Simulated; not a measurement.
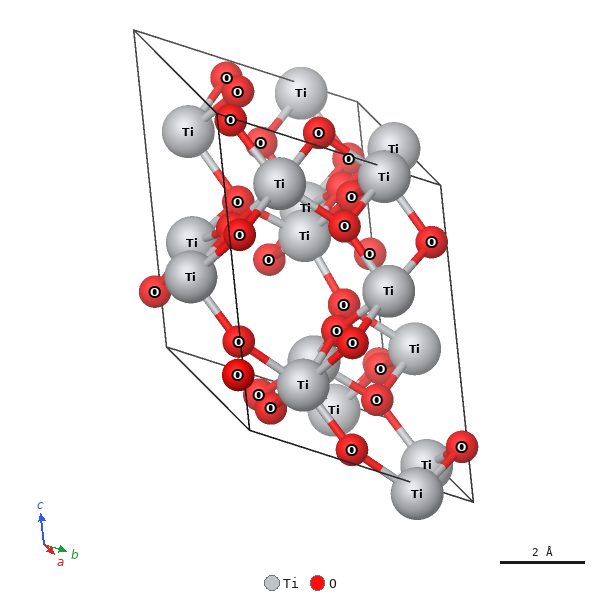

Ball-and-stick model, viewed slightly off an axis. The parallelepiped is the supercell. The host is TiO₂, in a cell of 30 sites, and the cell is neutral.

Question: Where does the cell differ from the host, and how?

Answer: An oxygen vacancy. Around the empty site lie three Ti and two O at about 2.1 to 2.3 Å.

The calculation: DFT PBE, scalar-relativistic, plane waves, PAW, with 420 eV cutoff, Brillouin-zone sampling on a 2×2×2 mesh, Gaussian smearing of 0.02 eV, collinear spins.

Question: Does the cell have a net magnetic moment?

Answer: Yes, a net moment of 1.5 μB per cell in this solution, though bands are partly filled on the k-mesh, so it needn't be a moment of the defect.

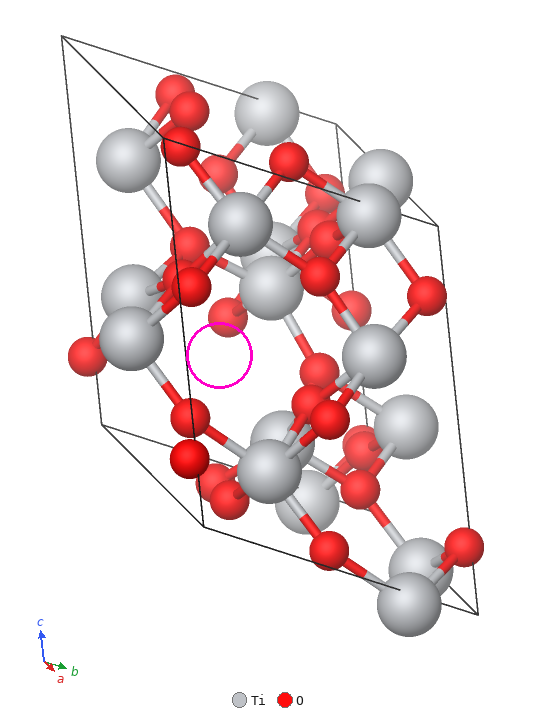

The same cell with a ring at the defect's site.

The atoms were relaxed in the host's cell with DFT PBE, scalar-relativistic, plane waves, PAW.

Timing: the PBE relaxation behind this (29 atoms in its input) needed 2.1 min of wall time on 8 threads of Arm Neoverse V1, with a peak memory of 2.1 GiB. The machine was shared, so the time is rough. The program was a development build.
